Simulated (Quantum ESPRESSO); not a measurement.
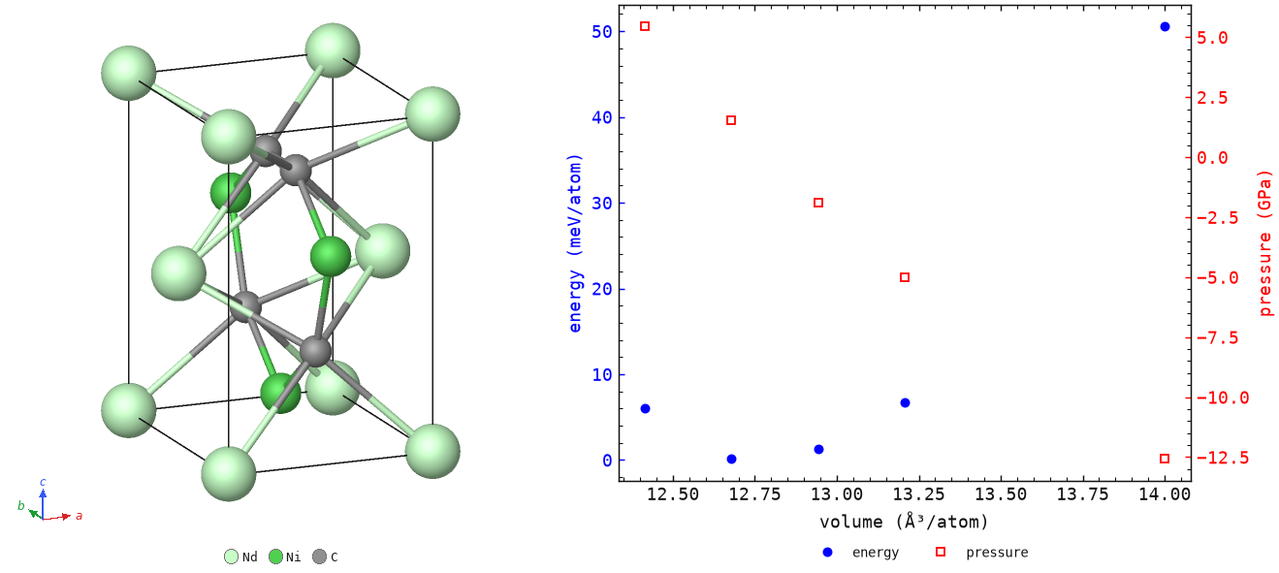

The plot gives the computed energy and pressure against volume for NdNiC₂, space group Amm2 (No. 38). The conventional cell is drawn beside the plot.

Cell as given: a = 3.847 Å, b = 3.788 Å, c = 3.788 Å, α = 73.09°, β = 90.00°, γ = 90.00°; 4 atoms.

Calculation (Quantum ESPRESSO 7.5): plane-wave DFT, collinear spins; energies at scaled volumes of the given cell, shape and fractions fixed, counted from the fit's minimum, third-order Birch-Murnaghan fit. Level: PBEsol, collinear spin.

- k mesh: 7×7×7
- occupations: Fermi–Dirac
- smearing width: 0.05 eV
- potentials: SSSP 1.3 efficiency PBE
- wave cutoff: 748.3 eV
- density cutoff: 5987 eV

The points at volume 13.47 Å³/atom and 13.74 Å³/atom are left out of the plot. What values does the calculation give there?

```json
{"volume (Å³/atom)": "13.47", "energy (meV/atom)": "17.13", "pressure (GPa)": "-7.81"}
{"volume (Å³/atom)": "13.74", "energy (meV/atom)": "31.89", "pressure (GPa)": "-10.32"}
```

Caveats: may lie on a higher state; potentials made for another functional; the atomic fractions, and in a volume scan the shape, are frozen while scaling, which makes layered, chain and framework solids too stiff.

Run time: a run of the PBEsol equation of state behind this (4 atoms in its input) took 25 min on 2 MPI ranks of Intel Xeon 6975P-C (Granite Rapids). Command: `OMP_NUM_THREADS=1 mpirun -n 2 pw.x -nk 2 -in pw.in > pw.out`. The host was shared with other jobs, which can slow a run.
